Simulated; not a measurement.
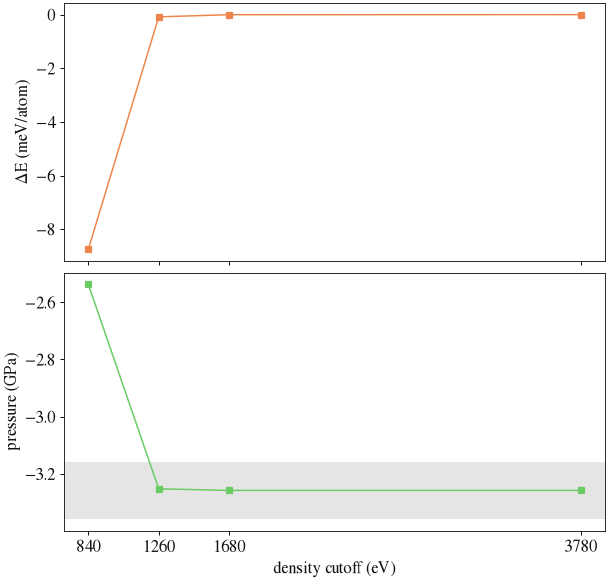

Convergence test: the density cutoff is varied and all else is held.
System: Ni3Sn (Fm-3m, 4 atoms in the cell).
Method: DFT PBE, scalar-relativistic, plane waves, PAW; cutoff 420 eV, 12×12×12 k-mesh, Gaussian smearing of 0.1 eV, no spin polarisation.
ΔE is the free energy less its value at the largest setting, 3780 eV.
Dashed lines or grey bands mark the tolerance: 0.1 GPa.

**What is enough for the free energy to 1 meV/atom?**

The free energy is within 1 meV/atom of the largest setting's value from 1260 eV on. It is off by −8.7 meV/atom at 840 eV.

**How does the pressure behave (tolerance 0.1 GPa)?**

The pressure is within 0.1 GPa of the largest setting's value from 1260 eV on. It is −2.54 GPa at 840 eV and −3.26 GPa at 3780 eV.

Time and hardware: 4 timed runs behind this (PBE single point; inputs of 4 atoms) needed 8.7 to 16 s of wall time each, on one thread of Intel Xeon Platinum 8375C (Ice Lake). The hosts were shared, so the times are rough. The program was a development build.
